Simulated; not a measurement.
Consider TaRh2.

The calculation's input:

```
crystal:
  lattice:
    - [5.5093283441, 0.0, 0.0]
    - [0.0, 4.0372107685, 0.0]
    - [0.0, 0.0, 8.2759864531]
  atoms:
    - { symbol: Ta, position: [0.8344123333, 0.25, 0.8965441912] }
    - { symbol: Ta, position: [0.3344123333, 0.25, 0.6034558088] }
    - { symbol: Ta, position: [0.1655876667, 0.75, 0.1034558088] }
    - { symbol: Ta, position: [0.6655876667, 0.75, 0.3965441912] }
    - { symbol: Rh, position: [0.8513736115, 0.25, 0.573313995] }
    - { symbol: Rh, position: [0.3513736115, 0.25, 0.926686005] }
    - { symbol: Rh, position: [0.1486263885, 0.75, 0.426686005] }
    - { symbol: Rh, position: [0.6486263885, 0.75, 0.073313995] }
    - { symbol: Rh, position: [0.9128288602, 0.25, 0.2314053212] }
    - { symbol: Rh, position: [0.4128288602, 0.25, 0.2685946788] }
    - { symbol: Rh, position: [0.0871711398, 0.75, 0.7685946788] }
    - { symbol: Rh, position: [0.5871711398, 0.75, 0.7314053212] }
basis:
  ecutwfc: 420
kpoints:
  mp_grid: { grid: [8, 10, 6] }
hamiltonian:
  xc: pbe
scf:
  occupations: { method: gaussian, width: 0.1 }
output:
  forces: true
  stress: true
  eigenvalues: true
  write_density: true
  write_potential: true
  elf: true
  volumetric_format: npy
relax:
  adjacent_minimum: "off"
  f_tol: 0.01
  max_steps: 80
  cell: { stress_tol: 0.05 }
```

Launched as:

```sh
dft run input.yaml --threads 4 --pin off --max-ram 10240MiB --backend cpu --events-out ev --progress --plain --runs-dir out
```

Below, planes, directions and counts refer to the conventional cell (a = 5.51 Å, b = 4.02 Å, c = 8.29 Å, α = 90.00°, β = 90.00°, γ = 90.00°).

The fields are those of the relaxed geometry.

Space group Pnma; a cell that goes back to a database of computed crystals (as listed there, or changed since), not necessarily the ambient phase; started from the database_62 prototype, which need not be the ambient phase; computed without spin polarisation.

All numbers below come from DFT PBE, scalar-relativistic, plane waves, PAW.

**What will maps of the valence pseudo-density and electron localisation function show?**

Ta–Rh (2.68 Å): the density is about 0.4 e/Å³ at the midpoint; the ELF is about 0.30 at the midpoint.
Ta–Rh (2.85 Å): ρ at the midpoint is about 0.29 e/Å³; the ELF is about 0.30 at the midpoint; no shared electron pair shows on this line.

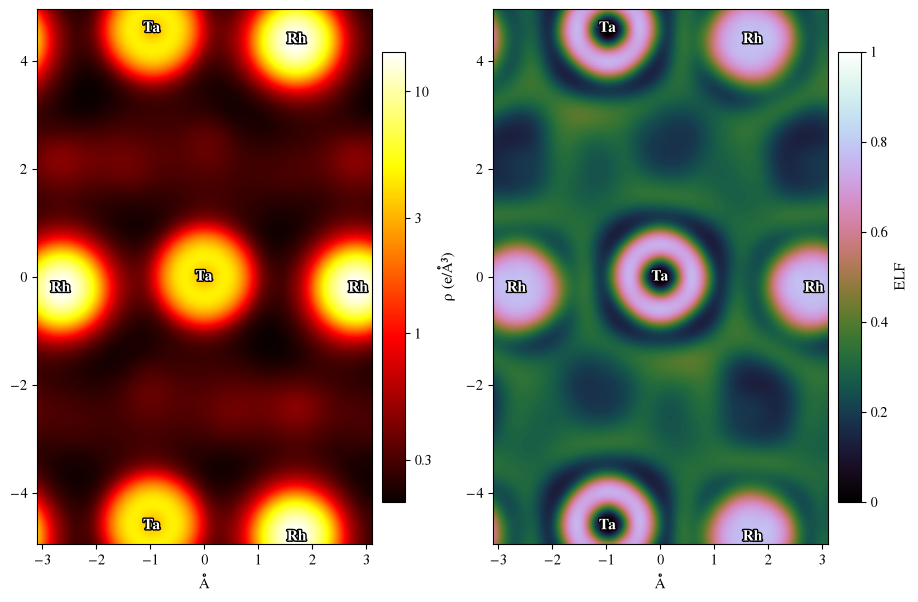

Computed valence pseudo-density and electron localisation function on the (011̄) plane of the conventional cell, in this order. 

In a PAW calculation such maps are meaningful between the atoms, not at the nuclei.

Time and hardware: the PBE cell relaxation behind this (12 atoms in its input) needed 98 s on 4 threads of AMD EPYC 9R45 (Zen 5), with a peak memory of 2 GiB. The host was shared with other jobs. The program was a development build.
